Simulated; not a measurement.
```cif
data_structure
_symmetry_space_group_name_H-M 'P 1'
_symmetry_Int_Tables_number 1
_cell_length_a 3.1458
_cell_length_b 3.1458
_cell_length_c 16.9534
_cell_angle_alpha 90.000
_cell_angle_beta 90.000
_cell_angle_gamma 120.000
_cell_volume 145.29
loop_
_atom_site_label
_atom_site_type_symbol
_atom_site_fract_x
_atom_site_fract_y
_atom_site_fract_z
_atom_site_occupancy
W1 W 0.66667 0.33333 0.00000 1
S1 S 0.33333 0.66667 0.90758 1
S2 S 0.33333 0.66667 0.09242 1
```

Space group P-6m2; a cell that goes back to a database of computed crystals (as listed there, or changed since), not necessarily the ambient phase.

Method: DFT PBEsol, scalar-relativistic, plane waves, PAW.

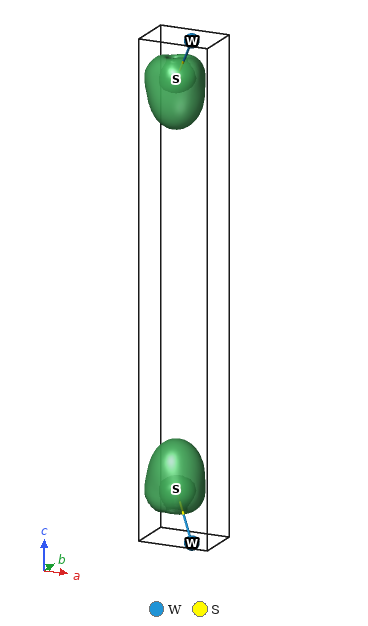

WS$_{2}$. Isosurface of the electron localisation function at 0.75 (green), seen slightly off an axis. Core shells and regions of very low density are left out. Sticks mark near contacts.

In a PAW calculation such maps are meaningful between the atoms, not at the nuclei.

Question: Where are the electrons localised?

Answer: The surface consists of two regions wrapped around S (the valence shell of each), counted in one cell of 3 atoms. Any copies at cell faces, edges or corners count once. Profiles from the grid: W–S (2.40 Å): the ELF peaks at about 0.85 in the valence shell of S, 0.8 Å from its nucleus, and is about 0.50 at the midpoint.

Cost: a run of the PBEsol single point behind this (3 atoms in its input) took 2.2 s (wall time) on 2 threads of Intel Xeon 6975P-C (Granite Rapids), with a peak memory of 0.44 GiB. Command: `dft run input.yaml --threads 2 --pin off --max-ram 5120MiB --backend cpu --events-out ev --progress --plain --runs-dir out`. The host was shared, and the program was a development build.
